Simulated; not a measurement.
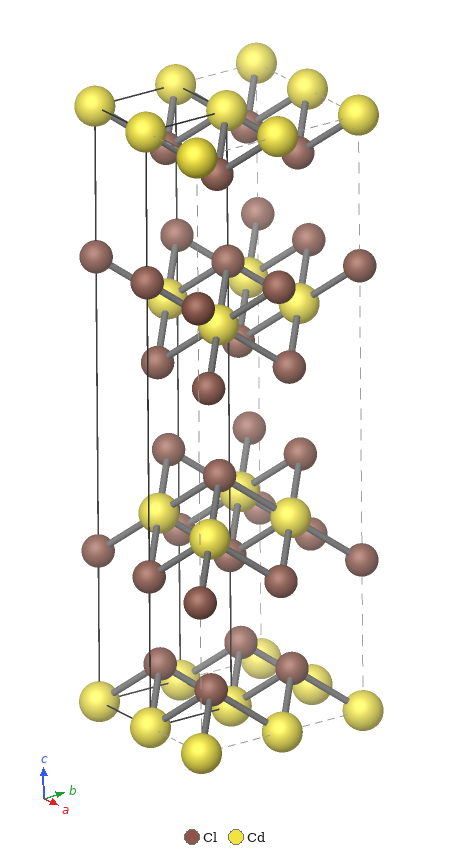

We look at a ball-and-stick model of the crystal slightly off an axis. The solid box is one drawn cell (a repeat of the simulation cell), and 2×2×1 cells are shown.

Chemical formula CdCl2. Strictly the space group is P-1 (No. 2, within 0.01 Å). It is a distorted form of a rhombohedral (trigonal R) structure, space group R-3m (No. 166) within 0.25 Å: cadmium chloride (CdCl₂) type. With Z = 3, the cell contains 3 Cd, 6 Cl. Cl is linked to three Cd in a trigonal pyramidal arrangement. The neighbours of Cd are six Cl in an octahedral arrangement. The contacts within bonding distance build CdCl2 layers parallel to (001).

The cell started as a structure as deposited in the Crystallography Open Database. The cell was then strained or its atoms displaced on purpose. It was the input of a calculation with the program.

Run time: the PBE single point behind this (3 atoms in its input) took 51 s of wall time on one thread (processor not recorded). The program was a development build.
